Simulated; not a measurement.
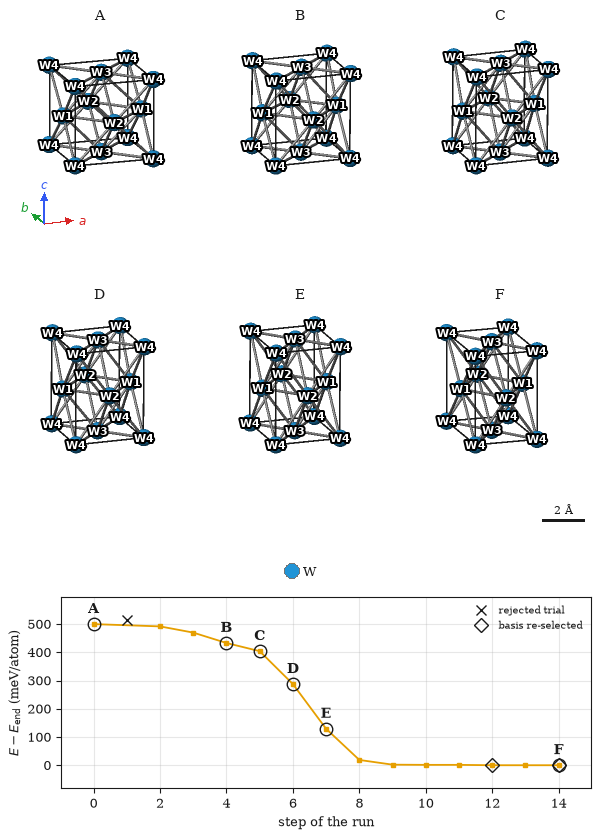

Frames of a relaxation of crystalline W (set up in P1), marked on the history of the run. Style: ball-and-stick. Shown: the cell of the calculation, slightly off an axis.

Theory: DFT PBEsol, scalar-relativistic, plane waves, PAW. (plane-wave cutoff 420 eV; k-point mesh 8 × 8 × 8; occupations gaussian; smearing width 0.15 eV; no spin polarisation; cell and atoms relaxed; force threshold 0.01 eV/Å; at most 80 steps)

What happens along the run?

Answer. W1 moves most relative to the cell: 0.043 Å along [−3 3 1]. Cell: a 3.998 → 3.150 Å (−21.2 %), b = c 3.998 → 4.462 Å (+11.6 %). Volume −1.8 %. Among the contacts that change: W1–W1 3.998 → 3.150 Å, W1–W4 2.790 → 3.155 Å, W2–W3 2.827 → 3.155 Å, W1–W4 (another image) 2.847 → 3.155 Å. Within 0.06 Å the space group is Amm2 at the start and Im-3m at the end; at a tighter tolerance it can be lower. After 11 accepted moves (14 points after the start) the energy has fallen by 500 meV per atom. The largest force component goes from 0.49 to under 0.0001 eV/Å. The pressure goes from −0.14 to 0.00 GPa. The line search rejected the trial step at point 1 of the run, counted from 0. At 2 points the geometry stayed and the basis and grid were re-selected for the new cell (energy shift of 1.3 meV per atom at most each time). The run took 12 min on 1 thread of Arm Neoverse V2, on a shared host, peak memory 0.71 GiB. Energy changes below include the shifts from bases selected anew. From step 0 to 4: W1 moves most (0.12 Å), volume −0.5 %, energy −66.9 meV per atom. From step 4 to 5: W atoms move most (0.02 Å), volume +0.7 %, energy −29.0 meV per atom. From step 5 to 6: W1 moves most (0.03 Å), volume +0.6 %, energy −117 meV per atom. From step 6 to 7: W1 moves most (0.03 Å), volume −1.3 %, energy −158 meV per atom. From step 7 to 14: W3 moves most (0.03 Å), volume −1.3 %, energy −129 meV per atom.

```tsv
step	E − E(0), meV/atom	largest force component, eV/Å	pressure, GPa	volume, Å³/atom	note
0	0.00	0.4930	-0.14	15.976	
1	14.59	0.8300	2.72	15.854	rejected
2	-8.12	0.0994	0.03	15.959	
3	-30.10	0.2769	0.80	15.933	
4	-66.91	0.6858	2.36	15.897	
5	-95.89	0.5880	0.78	16.006	
6	-212.49	0.3877	-2.94	16.105	
7	-370.92	0.5269	-1.64	15.894	
8	-481.15	0.2126	3.06	15.556	
9	-497.83	0.0101	1.89	15.588	
10	-498.52	0.0038	0.24	15.665	
11	-498.53	0.0004	0.00	15.677	
12	-499.81	0.0004	0.11	15.677	same geometry, new basis
13	-499.81	0.0001	0.00	15.682	
14	-499.82	0.0001	0.00	15.682	same geometry, new basis
```
